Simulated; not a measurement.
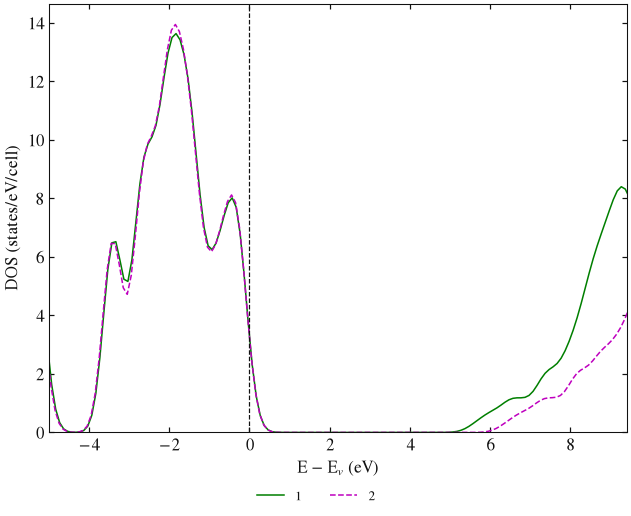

Total densities of states of SiO₂, space group Imma (No. 74), 12 atoms in the primitive cell (a = 7.03 Å, b = 7.03 Å, c = 7.03 Å, α = 136.18°, β = 94.40°, γ = 101.64°), by two methods on the same cell. The DOS curves are built from the levels of the k mesh with Gaussians 0.55 eV wide, which also blur the band edges; ripples of that width can come from the mesh. Each is counted from its own valence-band top.

> Which curve is which? The methods: LDA, r2SCAN.

1 is LDA; 2 is r2SCAN. LDA gives a gap of 5.42 eV and r2SCAN gives a gap of 6.19 eV.

Settings. LDA: built-in PAW, no spin polarisation, no spin-orbit coupling, 6×6×6 k mesh, 420 eV cutoff, Fermi-Dirac smearing of 0.05 eV. r2SCAN: built-in PAW, no spin polarisation, no spin-orbit coupling, 6×6×6 k mesh, 500 eV cutoff, Fermi-Dirac smearing of 0.05 eV.

Gaps are the smallest over all k points computed. The PAW data sets were made with another functional. LDA, GGA and most meta-GGA functionals understate gaps. The usual form of SiO2 is α-quartz.

Wall times with 12 atoms in the input: LDA band structure, 41 s; r2SCAN band structure, 52 s. They ran on 4 threads of Intel Xeon at 2.7 GHz. This isn't a like-for-like benchmark. The hosts were shared, and the program was a development build.
